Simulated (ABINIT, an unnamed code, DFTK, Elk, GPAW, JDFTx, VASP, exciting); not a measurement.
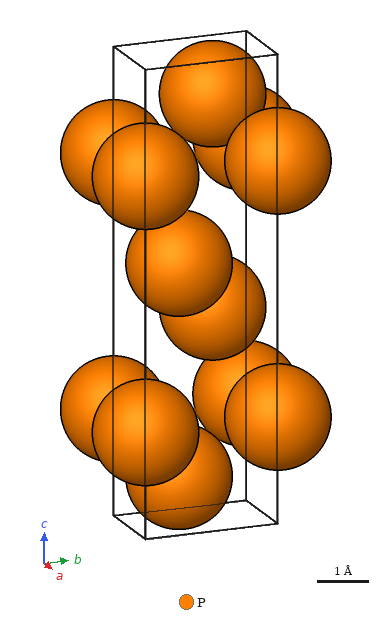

P, α-arsenic (A7) type, space group R-3m (No. 166), a = 3.451 Å, b = 3.451 Å, c = 9.389 Å, α = 90.00°, β = 90.00°, γ = 120.00° (16.14 Å³/atom). Drawn in the space-filling manner and seen slightly off an axis. One conventional unit cell is framed, with atoms on its boundary repeated. The cell is a structure listed in the Materials Project. This isn't the form of P at room conditions, which is orthorhombic.

The cell was scaled uniformly, at fixed shape and fractional positions, in eight programs or potential sets. Alike in all runs: functional PBE; k mesh 9 × 9 × 9 on the run's cell of 2 atoms; occupations fermi-dirac, width 0.05 eV; no spin polarisation; no spin-orbit coupling.

Energies from Elk (all-electron):

```tsv
volume (Å³/atom)	E − E(lowest point) (meV/atom)
15.175	30.97
15.498	16.94
15.821	7.41
16.144	1.92
16.467	0.00
16.789	1.47
17.112	6.11
```

Q: Fit a third-order Birch-Murnaghan equation of state to these points.

A: V0 = 16.48 Å³/atom, B0 = 84.9 GPa and B0′ = 3.6. V0 lies 2.1 % above the volume of the cell as given.

The same fit in all programs:

| program | V0 (Å³/atom) | B0 (GPa) | B0′ |
| --- | --- | --- | --- |
| Elk (all-electron) | 16.48 | 84.9 | 3.6 |
| ABINIT (JTH PAW PBE v2.0) | ? | ? | ? |
| unnamed code (unnamed-code PAW soft_1) | 16.48 | 84.8 | 3.6 |
| exciting (all-electron) | 16.47 | 85.1 | 3.6 |
| VASP (PBE potentials, release 64 P) | 16.42 | 84.7 | 3.6 |
| GPAW (PAW data 1.2.1) | 16.54 | 84.9 | 3.6 |
| DFTK (PseudoDojo 0.4.1 standard) | 16.50 | 84.8 | 3.5 |
| JDFTx (PseudoDojo 0.5 standard) | 16.49 | 84.8 | 3.5 |

Q: Estimate the row of ABINIT (JTH PAW PBE v2.0).

A: V0 = 16.48 Å³/atom, B0 = 85.2 GPa and B0′ = 3.5. The other rows span 16.42 to 16.54 Å³/atom and 84.7 to 85.1 GPa.

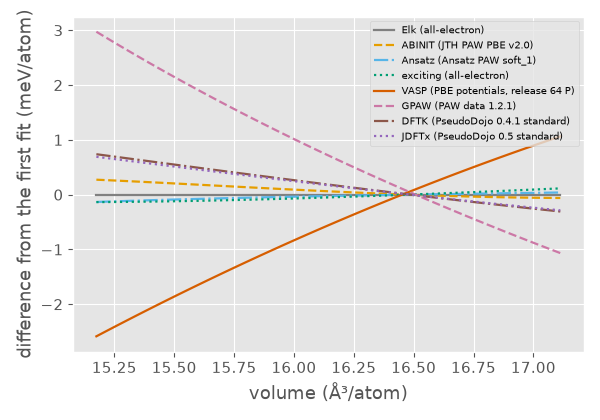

Each fitted curve, counted from its own minimum, less that of Elk (all-electron). With one functional throughout, the spread comes from potentials, basis sets and numerical settings; B0′ is uncertain by a few tenths over so narrow a range.

Caveat: the cell was scaled at fixed shape and fractional positions, which overstates the stiffness of a crystal with free parameters, most of all of layers and chains.

Wall times with 2 atoms in the input: PBE equation of state in the unnamed code, 9.8 s on one thread. The hosts were shared, and the unnamed code was a development build.
